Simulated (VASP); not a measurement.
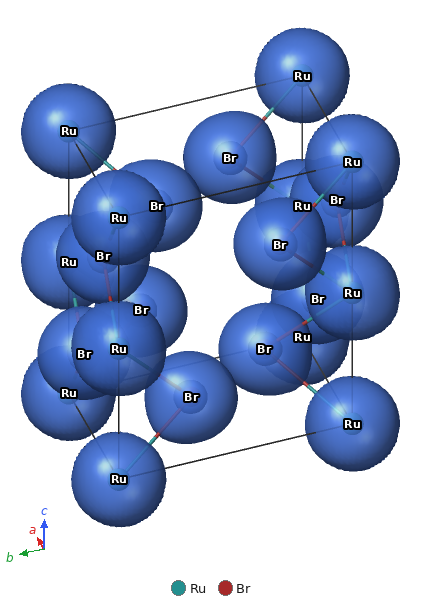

*RuBr₃. Isosurface of the valence charge density (pseudo) at 0.6 e/Å³ (blue), seen at an oblique angle. Sticks mark near contacts.*

Space group P6₃/mcm; computed pressure about 2 GPa in this cell.

All numbers below come from VASP, Kohn-Sham DFT of a periodic cell, PBE, VASP PAW PBE potentials, recommended.

Which contacts does the surface bridge?

At this value the density breaks into separate islands; it holds about 65 % of the electrons treated as valence. It bridges none of the near contacts. It is pinched off along the shortest Ru–Br (2.49 Å) contacts. On the grid the lowest density along these lines, outside the cores, is 0.49 e/Å³ (Ru–Br, 2.49 Å).

The PBE single point behind this (8 atoms in its input) took 2.5 min (wall time) on one MPI rank of Intel Xeon Platinum 8259CL (Skylake/Cascade Lake). The host was shared with other jobs.
